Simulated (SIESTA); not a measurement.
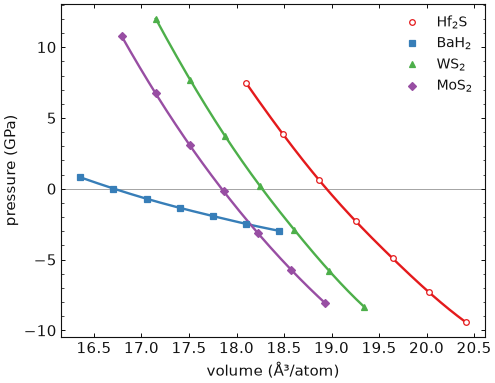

The plot gives the computed pressure against volume, with one curve for each compound, for BaH₂, Hf₂S, MoS₂ and WS₂ (all in space group P6_3/mmc (No. 194)).

How it was computed, with SIESTA 5.4.2: DFT in numerical atomic orbitals with pseudopotentials, no spin polarisation; energies at scaled volumes of the given cell, shape and fractions fixed, counted from the fit's minimum, third-order Birch-Murnaghan fit. Level: PBEsol.

occupations Fermi–Dirac; smearing width 0.05 eV; potentials PseudoDojo 0.4 standard, converted to PSML, two zetas on semicore shells.

Settings that differ: Hf2S: k mesh 9×9×3; BaH2: k mesh 7×7×5; WS2: k mesh 10×10×3; MoS2: k mesh 10×10×3.

The numbers behind the figure:

Hf₂S:
| volume (Å³/atom) | pressure (GPa) |
| --- | --- |
| 18.10 | 7.47 |
| 18.49 | 3.88 |
| 18.87 | 0.60 |
| 19.26 | −2.30 |
| 19.64 | −4.90 |
| 20.03 | −7.31 |
| 20.41 | −9.41 |

BaH₂:
| volume (Å³/atom) | pressure (GPa) |
| --- | --- |
| 16.36 | 0.81 |
| 16.71 | 0.02 |
| 17.05 | −0.70 |
| 17.40 | −1.34 |
| 17.75 | −1.92 |
| 18.10 | −2.47 |
| 18.45 | −2.96 |

WS₂:
| volume (Å³/atom) | pressure (GPa) |
| --- | --- |
| 17.15 | 12.01 |
| 17.52 | 7.66 |
| 17.88 | 3.72 |
| 18.25 | 0.22 |
| 18.61 | −2.91 |
| 18.97 | −5.79 |
| 19.34 | −8.31 |

MoS₂:
| volume (Å³/atom) | pressure (GPa) |
| --- | --- |
| 16.79 | 10.77 |
| 17.15 | 6.73 |
| 17.51 | 3.09 |
| 17.86 | −0.17 |
| 18.22 | −3.10 |
| 18.58 | −5.74 |
| 18.94 | −8.09 |

Limits of the calculation: mulliken charges of long orbitals; short basis over semicore shells (Hf2S, WS2); shape and atomic fractions are frozen while scaling, which makes layered, chain and framework solids too stiff.

Cost: 4 timed runs behind this (PBEsol equation of state; inputs of 6 atoms) took 9.9 to 16 min of wall time each, on one thread of various AMD EPYC, Arm Neoverse and Intel Xeon processors. The hosts were shared, so the times are rough.
